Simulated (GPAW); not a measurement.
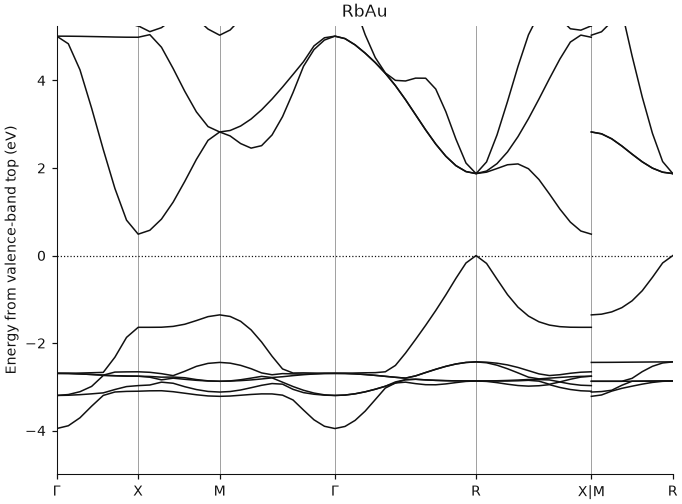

Band structure. Energies are counted from the top of the valence band.

Input of the run:

```python
from ase import Atoms
from ase.dft.bandgap import bandgap
from ase.io import write
from ase.units import GPa
from gpaw import GPAW, PW

atoms = Atoms(['Au', 'Rb'],
              cell=[[4.098, 0.0, 0.0],
                    [0.0, 4.098, 0.0],
                    [0.0, 0.0, 4.098]],
              scaled_positions=[[0.0, 0.0, 0.0],
                                [0.5, 0.5, 0.5]],
              pbc=True)

calc = GPAW(mode=PW(600),
            xc='MGGA_X_R2SCAN+MGGA_C_R2SCAN',
            kpts={'size': (7, 7, 7), 'gamma': True},
            occupations={'name': 'fermi-dirac', 'width': 0.05},
            nbands=20,
            convergence={'density': 1e-05, 'energy': 1e-05},
            maxiter=150,
            txt='gpaw.txt')
atoms.calc = calc
energy = atoms.get_potential_energy()
forces = atoms.get_forces()
stress = atoms.get_stress()
calc.write('gs.gpw')
write('result.traj', atoms)
print(f'Energy: {energy:.6f} eV')
print('Forces (eV/A):')
print(forces.round(4))
print('Stress (GPa):', (stress / GPa).round(3))
print('Fermi level:', round(calc.get_fermi_level(), 4), 'eV')
print(f'Gap: {bandgap(calc)[0]:.4f} eV, direct: {bandgap(calc, direct=True)[0]:.4f} eV')

path = atoms.cell.bandpath('GXMGRX,MR', npoints=60, eps=1e-4)
bs_calc = calc.fixed_density(kpts=path, symmetry='off', nbands=34,
                             convergence={'bands': 'CBM+6.0', 'eigenstates': 1e-6}, txt='bands.txt')
bs = bs_calc.band_structure()
bs.write('bs.json')
print(f'Gap on the path: {bandgap(bs_calc)[0]:.4f} eV')
```

System: CsCl-type RbAu, space group Pm-3m (No. 221), 2 atoms in the cell.

Computed with GPAW: r2SCAN, GPAW PAW data sets (gpaw-data 1.2.1), no spin polarisation, no spin-orbit coupling, 7×7×7 k mesh, 600 eV cutoff.

**Metal, semiconductor or insulator, and what is the gap?**

A semiconductor. The gap along this path is 0.49 eV and indirect, from the valence-band top at R to the conduction-band bottom at X; the smallest direct gap is 1.87 eV, at R.

**What are the direct gaps at M, R and Γ?**

The direct gaps are 4.18 eV at M, 1.87 eV at R and 7.70 eV at Γ.

**How much do the top valence band and the lowest conduction band disperse along the path?**

The top valence band spans 2.7 eV and the lowest conduction band 4.5 eV.

The PAW data sets were made with another functional. Spin-orbit coupling is left out, which matters for Au. LDA, GGA and most meta-GGA functionals understate gaps.

Run time: the r2SCAN band structure behind this (2 atoms in its input) needed 2.8 min (wall time) on one thread of Arm Neoverse V1. The host was shared, so the time is rough.
